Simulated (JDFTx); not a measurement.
# A series of single points on Al

System: Al (1 atom in the cell).
Method: Kohn-Sham DFT of a periodic cell, PBE, PseudoDojo-SR-PBE-0.5-standard, no spin polarisation (JDFTx 1.7.0 (patched build)).

The 7 runs differ only in the geometry, by an even scaling of the cell at fixed fractional positions. The structure derives from an entry of the Crystallography Open Database.

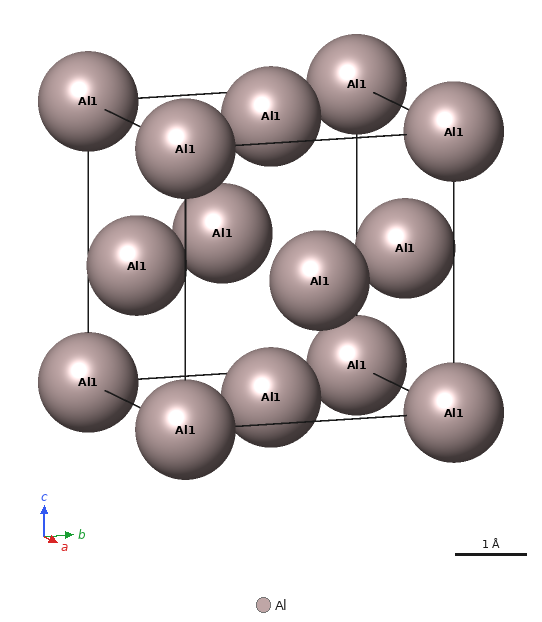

Figure 1. The structure of run 4 (spheres-only view of the cell 4 times as large as that of the calculation, set on its symmetry axes, seen slightly off an axis; atoms are numbered from 1 in the order of the input).

## Input of run 4
```
lattice \
    0.0000000000     3.8263269058     3.8263269058 \
    3.8263269058     0.0000000000     3.8263269058 \
    3.8263269058     3.8263269058     0.0000000000
coords-type Lattice
ion Al     0.0000000000     0.0000000000     0.0000000000 1

ion-species pseudo/Al.upf
elec-cutoff 20
elec-ex-corr gga-PBE
kpoint-folding 11 11 11
elec-smearing Fermi 0.0018374661
elec-n-bands 6
electronic-SCF nIterations 100 energyDiffThreshold 1e-08
electronic-minimize nIterations 30 energyDiffThreshold 1e-7
forces-output-coords Cartesian

dump-name run.$VAR
dump End Ecomponents EigStats BandEigs Kpoints Forces Stress
```

Command:
```bash
jdftx -c 1 -i Al.in -o Al.out
```

Run 6 differs from it as follows:
```diff
-    0.0000000000     3.8263269058     3.8263269058 \
-    3.8263269058     0.0000000000     3.8263269058 \
-    3.8263269058     3.8263269058     0.0000000000
+    0.0000000000     3.8766790868     3.8766790868 \
+    3.8766790868     0.0000000000     3.8766790868 \
+    3.8766790868     3.8766790868     0.0000000000
```

## Results, with one run withheld

| run | volume per atom (Å³) | free energy per atom, from the lowest run given (meV) | pressure (GPa) |
| --- | --- | --- | --- |
| 1 | 15.607 | 11.99 | 4.79 |
| 2 | 15.939 | 4.17 | 2.78 |
| 3 | 16.271 | 0.30 | 0.97 |
| 4 | 16.603 | 0.00 | −0.66 |
| 5 | 16.935 | 2.88 | −2.11 |
| 6 | 17.267 | ? | ? |
| 7 | 17.599 | 16.90 | −4.57 |

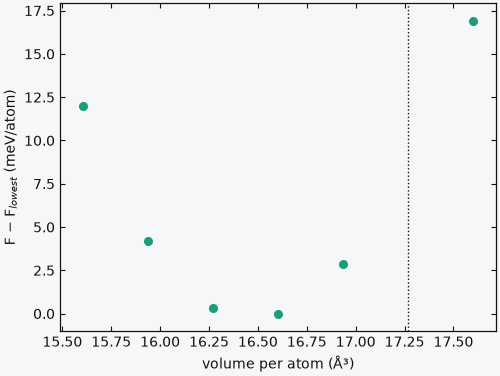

Figure 2. Free energy per atom of the runs given; the dotted line marks run 6.

What should run 6 give?

A cubic polynomial in V^(−2/3) (the Birch–Murnaghan form), fitted to the 6 runs given, misses them by at most 0.01 meV per atom. With x = V^(−2/3) − 0.15447 Å⁻², it reads F = −0.27958 − 27.54 x + 3.8574e+05 x² + 5.5386e+05 x³ (meV per atom). At run 6 it gives 8.61 meV per atom, and the run itself gives 8.62. The slope of the fit gives a pressure −dF/dV of −3.41 GPa there, and the run prints −3.41 GPa. The fit has its minimum at 16.466 Å³ per atom, where V d²F/dV² gives 79.7 GPa: the bulk modulus at this level, since symmetry fixes the shape and the positions.

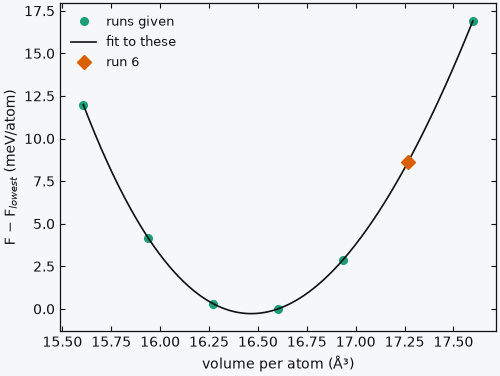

Figure 3. The fit and the withheld run.

## Some lines of the output (run 6)
```
[...]
unit cell volume = 116.522
     Etot =       -2.0905337709076983
        F =       -2.0906836392841956
	HOMO-LUMO gap: +0.008988
	Optical gap  : +0.048237 at state 55 ( [ +0.181818 +0.454545 -0.272727 ] spin 0 )
```

Run times: 7 timed runs behind this (PBE equation of state) needed 4.8 to 5.4 s of wall time each (median 5.1 s), on one thread of Intel Xeon Platinum 8488C (Sapphire Rapids). The hosts were shared, so the times are rough.
